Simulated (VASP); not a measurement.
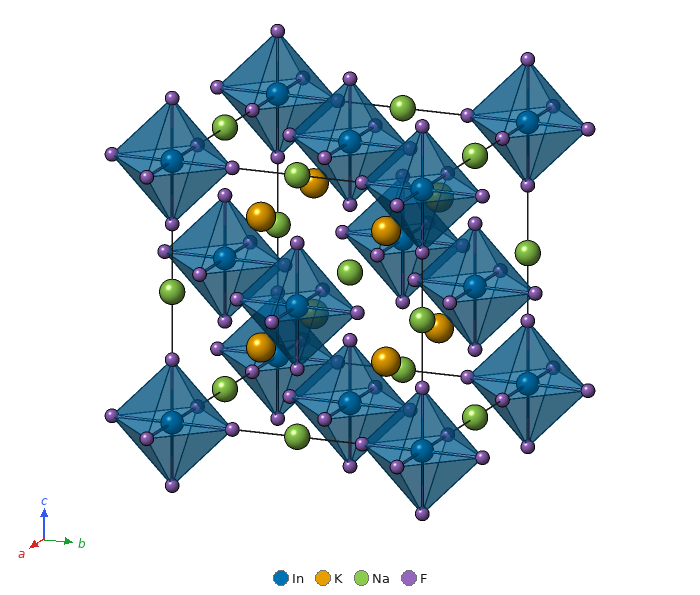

Polyhedra are drawn about In (bonds: F–In below 2.4 Å); other atoms are plain spheres.

The compound is K2NaInF6 (space group Fm-3m, No. 225), taken as a cell listed in the Materials Project, as set up for an electronic-structure calculation.

Sharing among the drawn polyhedra:

| site | polyhedron | corner-sharing neighbours | edge-sharing | face-sharing | bond (Å) |
| --- | --- | --- | --- | --- | --- |
| In | InF6 octahedron | 0 | 0 | 0 | 2.10 |

The octahedra are isolated from each other. Their corner atoms also have K and Na as close neighbours (those links are not drawn).

The PBE single point behind this (10 atoms in its input) took 90 s of wall time on one MPI rank of Intel Xeon Platinum 8488C (Sapphire Rapids). Command: `mpirun -np 1 vasp_std > vasp.out`. The host was shared with other jobs.
